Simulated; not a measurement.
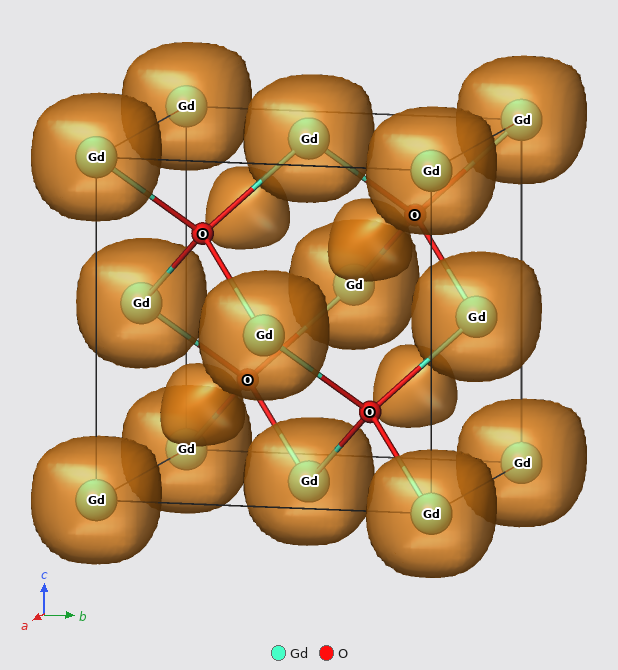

The picture shows: GdO. Isosurfaces of the spin density (up minus down) at +0.08 (orange) and −0.08 e/Å³ (purple), seen slightly off an axis. Sticks mark near contacts.

Space group F-43m; spin-polarised.

All numbers below come from an electronic-structure code, Kohn-Sham DFT of a periodic cell, HSE03, built-in PAW.

In a PAW calculation such maps are meaningful between the atoms, not at the nuclei.

Q: Where is the spin, and how is it ordered?

A: The largest spin moments sit on Gd: +7.0 μB (×4) in one cell of 8 atoms: parallel main moments, as the calculation's own cell holds one site of this kind. The cell of the calculation (2 atoms) carries 8.0 μB of net spin moment. Only one sign reaches the isovalue.

The HSE03 cell relaxation behind this (2 atoms in its input) took 2.2 min of wall time on one NVIDIA H100 GPU, with 2 threads of AMD EPYC 7R13 (Zen 3). The host was shared, and the program was a development build.
